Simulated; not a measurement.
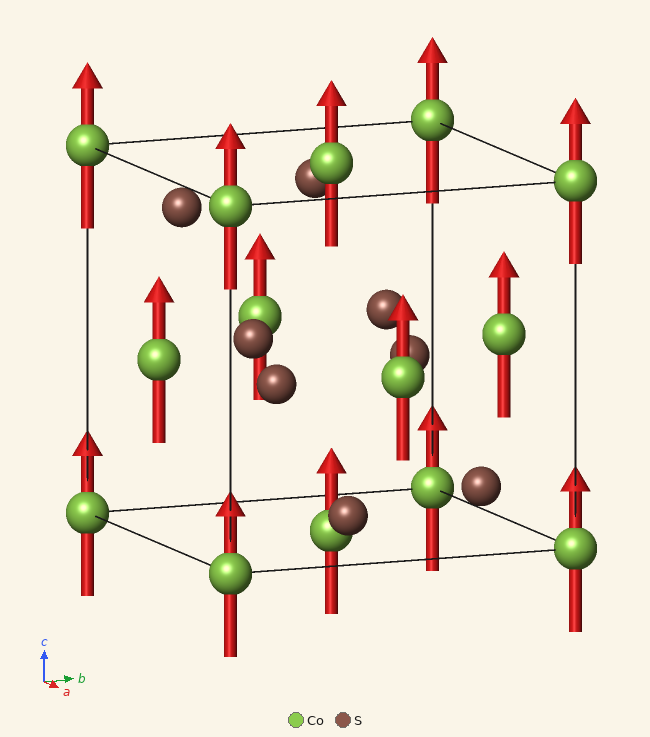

The figure gives a spheres-only picture of the atoms, viewed slightly off an axis. Atoms at the boundary of the simulation cell (the box) are drawn once for each face, edge or corner they touch. Arrows are the site magnetic moments above 0.25 μB (those induced on non-metal atoms are left out); longer means larger, and red and blue are up and down (without spin-orbit coupling the axis itself is arbitrary).

This is the state reached for CoS2. Level of theory and settings: unnamed code, DFT PBE, scalar-relativistic, plane waves, PAW, a cutoff energy of 420 eV, k-points on an 8×8×8 grid, Gaussian smearing of 0.1 eV, collinear spins.

> Name the magnetic order and give the moments.

Ferromagnetic (within this cell). Site moments: 4 Co +0.9 μB. The net spin moment of the whole cell is 4.0 μB, including what lies between the atoms and on sites without an arrow.

The structure was taken from a structure listed in the Materials Project. Atoms and cell were optimised with DFT PBE, scalar-relativistic, plane waves, PAW.

Time and hardware: the PBE cell relaxation behind this (12 atoms in its input) took 6.9 min on one thread of Arm Neoverse V2, with a peak memory of 0.99 GiB. Command: `dft run input.yaml --threads 1 --pin off --max-ram 2560MiB --backend cpu --events-out ev --progress --plain --runs-dir out`. The host was shared, and the program was a development build.
